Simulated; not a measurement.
Input

```
crystal:
  lattice:
    - [3.90470004, 0.0, 0.0]
    - [0.0, 3.90470004, 0.0]
    - [0.0, 0.0, 3.90470004]
  atoms:
    - { symbol: Sn, position: [0.0, 0.0, 0.0] }
    - { symbol: Te, position: [0.5, 0.5, 0.5] }
basis:
  ecutwfc: 420
kpoints:
  mp_grid: { grid: [14, 14, 14] }
hamiltonian:
  xc: pbe
scf:
  occupations: { method: gaussian, width: 0.1 }
output:
  forces: true
  stress: true
  eigenvalues: true
  write_density: true
  write_potential: true
  elf: true
  volumetric_format: npy
relax:
  adjacent_minimum: "off"
  f_tol: 0.01
  max_steps: 80
  cell: { stress_tol: 0.05 }
```

Launched as:

```sh
dft run input.yaml --threads 1 --pin off --max-ram 2560MiB --backend cpu --events-out ev --progress --plain --runs-dir out
```

Below, planes, directions and counts refer to the conventional cell (a = 3.89 Å, b = 3.89 Å, c = 3.89 Å, α = 90.00°, β = 90.00°, γ = 90.00°).

The fields are those of the run's last geometry, not of the input's.

Space group Pm-3m; a structure taken from a database or generated by program, which may or may not match a known phase.

The calculation used an electronic-structure code, DFT PBE, scalar-relativistic, plane waves, PAW.

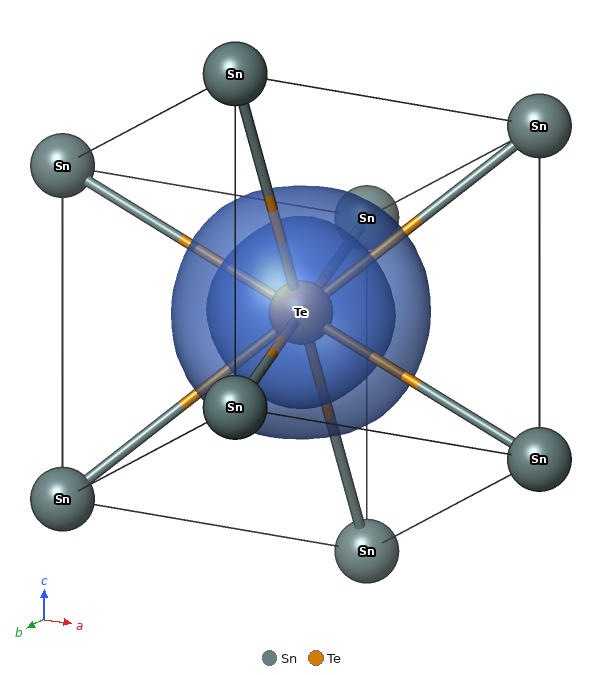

SnTe. Isosurface of the electron localisation function at 0.55 (blue), seen at an oblique angle. Core shells and regions of very low density are left out. Sticks mark near contacts.

Core electrons are frozen (PAW), and the valence fields are smoothed inside the atomic spheres.

Q: What do the ELF domains correspond to?

A: The ELF exceeds this value in one region wrapped around Te (its valence shell), counted in one cell of 2 atoms. Regions shared between cells count once. Profiles from the grid: Sn–Te (3.37 Å): the ELF peaks at about 0.65 in the valence shell of Te, 1.3 Å from its nucleus, and drops to about 0.30 between the two atoms.

The PBE cell relaxation behind this (2 atoms in its input) needed 13 s of wall time on one thread of Intel Xeon 6975P-C (Granite Rapids), with a peak memory of 0.46 GiB. The host was shared, so the time is rough. The program was a development build.
